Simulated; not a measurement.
# A series of single points on MgO

System: MgO (2 atoms in the cell).
Method: DFT r2SCAN, scalar-relativistic, plane waves, PAW, no spin polarisation.

The 7 runs differ only in the geometry, by a strain of the cell at fixed fractional positions. Against run 4, the strain is εyy = η. The structure derives from an entry of the Crystallography Open Database.

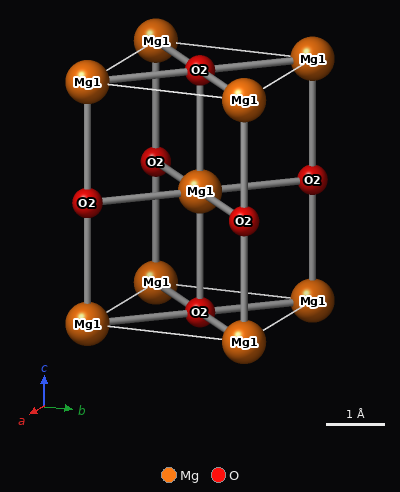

Figure 1. The structure of run 4 (ball-and-stick view of the cell 2 times as large as that of the calculation, set on its symmetry axes, seen slightly off an axis; atoms are numbered from 1 in the order of the input). An atom can appear more than once, as a periodic image.

### Input of run 4
```yaml
crystal:
  lattice:
    - [0.0, 2.1809377609, 2.1021086852]
    - [2.1021086852, 0.0, 2.1021086852]
    - [2.1021086852, 2.1809377609, 0.0]
  atoms:
    - { symbol: Mg, position: [0.0, 0.0, 0.0] }
    - { symbol: O, position: [0.5, 0.5, 0.5] }
basis:
  ecutwfc: 500
kpoints:
  mp_grid: { grid: [10, 10, 10] }
hamiltonian:
  xc: r2scan
scf:
  occupations: { method: gaussian, width: 0.05 }
output:
  forces: true
  stress: true
  eigenvalues: true
```

Command:
```bash
dft run input.yaml --threads 1 --pin off --max-ram 2560MiB --backend cpu --events-out ev --progress --plain --runs-dir out
```

Lattice vectors (Å) and fractional positions of run 4:
```
   0.000000    2.180938    2.102109
   2.102109    0.000000    2.102109
   2.102109    2.180938    0.000000
Mg  0.000000  0.000000  0.000000
O   0.500000  0.500000  0.500000
```

Run 5 differs from it as follows:
```diff
-    - [0.0, 2.1809377609, 2.1021086852]
+    - [0.0, 2.3385959123, 2.1021086852]
-    - [2.1021086852, 2.1809377609, 0.0]
+    - [2.1021086852, 2.3385959123, 0.0]
```

### Results, with one run withheld

| run | strain parameter η (%) | free energy per atom, from the lowest run given (meV) | pressure (GPa) | gap on the mesh (eV) |
| --- | --- | --- | --- | --- |
| 1 | −18.0723 | 382.81 | 53.52 | 7.03 |
| 2 | −10.8434 | 59.10 | 17.99 | 6.40 |
| 3 | −7.2289 | 4.06 | 7.49 | 6.04 |
| 4 | 0.0000 | 0.00 | −5.26 | 5.26 |
| 5 | 7.2289 | ? | ? | ? |
| 6 | 9.0313 | 82.38 | −12.58 | 4.36 |
| 7 | 10.8434 | 103.05 | −13.40 | 4.21 |

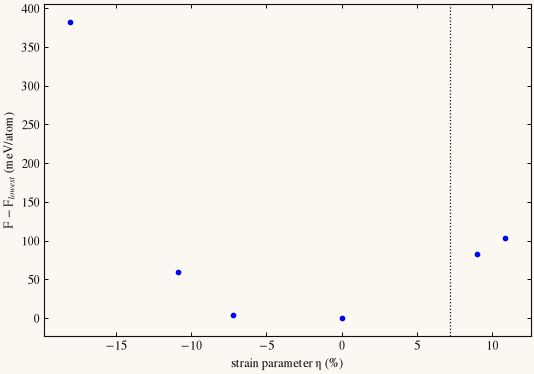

Figure 2. Free energy per atom of the runs given; the dotted line marks run 5.

Fit the runs given and predict run 5.

A cubic polynomial in the coordinate, fitted to the 6 runs given, misses them by at most 4.74 meV per atom. With x = η + 2.7117, it reads F = −14.951 + 2.5292 x + 1.0976 x² − 0.048778 x³ (meV per atom). At run 5 it gives 70.74 meV per atom, and the run itself gives 62.55. The fit has its minimum at η = −3.7868 %. The gap on the mesh goes, without turning, from 7.03 eV in run 1 to 4.21 eV in run 7; run 5 has 4.52 eV. These are gaps of this functional on this mesh, which can miss the band edges; they aren't the measured gap.

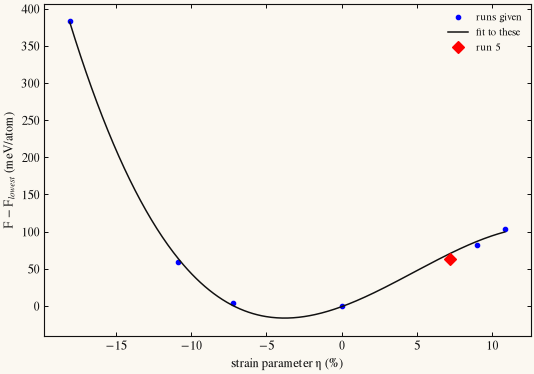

Figure 3. The fit and the withheld run.

### Output, shortened to warnings, some set-up lines, iterations and results (run 5)
```
Basis set: ecut = 500 eV, 533 PW (Γ), exchange–correlation on 96×96×96 points (64 copies of the dense FFT grid, shifted against one another)
Symmetry: 16 space group operations
k-points: 102 of 1000
Initial density: superposition of atomic densities (neutral atoms: chi_scale 0, normalization atom), corrected by the library's trained network
[...]
SCF iter   1: F=—  HF=-2498.118399 eV  |F-HF|=—  |Δ(HF+E_count)|=         —  Δρ=1.00e-2  dr2=1.33e-2  dr2_τ=5.89e-2  ethr=1.77e-3  ⟨swp⟩=5.8  Hψ=7207  notcnv=0
SCF iter   2: F=—  HF=-2498.188169 eV  |F-HF|=—  |Δ(HF+E_count)|=   6.98e-2  Δρ=4.90e-3  dr2=1.70e-3  dr2_τ=3.79e-4  ethr=8.30e-5  ⟨swp⟩=2.0  Hψ=3163  notcnv=0
SCF iter   3: F=—  HF=-2498.188268 eV  |F-HF|=—  |Δ(HF+E_count)|=   9.85e-5  Δρ=1.27e-3  dr2=3.01e-4  dr2_τ=3.59e-5  ethr=1.06e-5  ⟨swp⟩=2.9  Hψ=2289  notcnv=0
SCF iter   4: F=—  HF=-2498.188232 eV  |F-HF|=—  |Δ(HF+E_count)|=   3.57e-5  Δρ=5.93e-4  dr2=4.56e-5  dr2_τ=6.47e-6  ethr=1.88e-6  ⟨swp⟩=2.0  Hψ=1592  notcnv=0
SCF iter   5: F=—  HF=-2498.188220 eV  |F-HF|=—  |Δ(HF+E_count)|=   1.19e-5  Δρ=5.77e-5  dr2=3.01e-7  dr2_τ=5.32e-8  ethr=2.85e-7  ⟨swp⟩=2.0  Hψ=1500  notcnv=0
SCF iter   6: F=-2498.188220 eV  HF=-2498.188220 eV  |F-HF|=1.05e-11  |Δ(HF+E_count)|=   1.66e-7  Δρ=7.43e-6  dr2=2.84e-9  dr2_τ=1.13e-9  ethr=6.25e-10  ⟨swp⟩=5.4  Hψ=5433  …
SCF 1 converged in 6 iterations: F = -2498.188220 eV  dr2 = 2.84e-9
SCF converged after 6 iterations
Free energy (F): -2498.188220 eV
Harris-Foulkes:  -2498.188220 eV  (|F-HF|=1.05e-11)
Internal energy: -2498.188220 eV  (E = F + TS)
E sigma→0 (E₀):  -2498.188220 eV
Fermi energy:    8.891039 eV
--- Per-component energies (eV) ---
  E_band       = -332.373619
  E_kinetic    = 254.119964
  E_local      = -1677.191817  (includes V_loc(G=0)·N_el)
  E_nonlocal   = 142.425791
  E_hartree    = 583.256746
  E_xc         = -102.385564
  E_vxc        = -147.934745  (∫ρ·V_xc dr)
  E_paw        = -456.096792  (= ΣΔE_a)
  E_vpaw       = -80.013312  (= ΣTr[D̂ρ^β])
  E_aug_tail   = 0.001023  (compensation charges beyond the density's cutoff)
  E_vtau       = 9.707002  (kinetic-family band-sum trace: ∫τ·v_τ [+ j·A + Jᵃ·Aᵃ] dr)
  E_ewald      = -1242.259421
  E_core_change = -0.058149  (= ΣΔE_core)
  E_smearing   = -0.000000  (= −TS)
  E_closure    = 0.000000  (closes the sum)
  Σ components = -2498.188220   (vs F -2498.188220, Δ=0.00e0)
--- Forces (eV/Å), atoms counted from 1 ---
  atom   1  Mg    -0.00000000     0.00000000     0.00000000
  atom   2  O      0.00000000    -0.00000000     0.00000000
  max |Σ_I F_I| component: 1.22e-29 eV/Å
--- Stress (GPa, compression-positive) ---
       -8.480798       0.000000       0.000000
        0.000000     -17.838096       0.000000
        0.000000       0.000000      -8.480798
  P = ⅓ Tr σ = -11.5999 GPa (-115.999 kbar)
```

Timing: 7 timed runs behind this (r2SCAN single point; inputs of 2 atoms) needed 3.2 to 3.8 s of wall time each (median 3.6 s), on one thread of Arm Neoverse V1. The hosts were shared, and the program was a development build.
